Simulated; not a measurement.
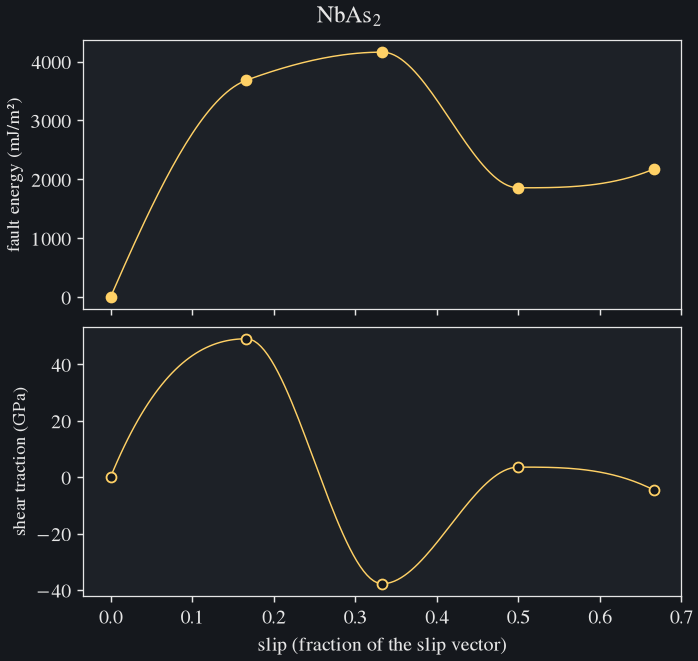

The picture above shows the fault energy and shear traction against slip for NbAs₂, space group C2/m (No. 12).

Structure:
```yaml
crystal:
  lattice:
    - [0.00000, 3.36132, 0.00000]
    - [-4.66652, 1.68066, -0.00301]
    - [1.69694, 0.00000, 13.54711]
  atoms:
    - { symbol: Nb, position: [0.70931, 0.61804, 0.06904] }
    - { symbol: Nb, position: [0.20931, 0.61804, 0.56904] }
    - { symbol: Nb, position: [0.82735, 0.38196, 0.26466] }
    - { symbol: Nb, position: [0.32735, 0.38196, 0.76466] }
    - { symbol: As, position: [0.14538, 0.74591, 0.93099] }
    - { symbol: As, position: [0.64538, 0.74591, 0.43099] }
    - { symbol: As, position: [0.39129, 0.25409, 0.40271] }
    - { symbol: As, position: [0.89129, 0.25409, 0.90271] }
    - { symbol: As, position: [0.41726, 0.20215, 0.11275] }
    - { symbol: As, position: [0.91726, 0.20215, 0.61275] }
    - { symbol: As, position: [0.11941, 0.79785, 0.22095] }
    - { symbol: As, position: [0.61941, 0.79785, 0.72095] }
```

Method: rigid slide of a crystal across a plane by tilting cell vector c, one fault a cell, unrelaxed, by plane-wave density functional theory with PAW datasets, free energies less that of the undisturbed cell; scalar-relativistic. Level: PBEsol, no spin polarisation.

```tsv
setting	value
wave cutoff	420 eV
k mesh	15×10×4
occupations	Gaussian
smearing width	0.15 eV
k shift	(0, 0, 0) (mesh steps)
start	relaxed
height of the cut	0 (fraction of cell vector c)
slip vector	(1, 1) (multiples of cell vectors a and b)
```

### How high is the barrier to slip, and is there a metastable fault?

The highest fault energy among the points, a lower bound to the barrier to rigid slip along this vector, is 4160 mJ/m² at slip 0.333; a local minimum of 1860 mJ/m² at slip 0.5 lies on this line, which needn't make it a metastable fault.

### Read off the course of the shear traction.

It goes from 0.01 GPa at slip 0.0000 to −4.61 GPa at 0.6667, not monotonically, with a high of 49.06 GPa at 0.1667 and a low of −37.77 GPa at 0.3333.

Cost: 5 of the runs behind this (PBEsol single point; inputs of 12 atoms) took 2.1 to 2.6 min of wall time each (median 2.5 min), on 2 threads of Intel Xeon 6975P-C (Granite Rapids). Launch command: `dft run input.yaml --threads 2 --pin off --max-ram 5120MiB --backend cpu --events-out ev --progress --plain --runs-dir out`. The hosts were shared with other jobs. The program was a development build.
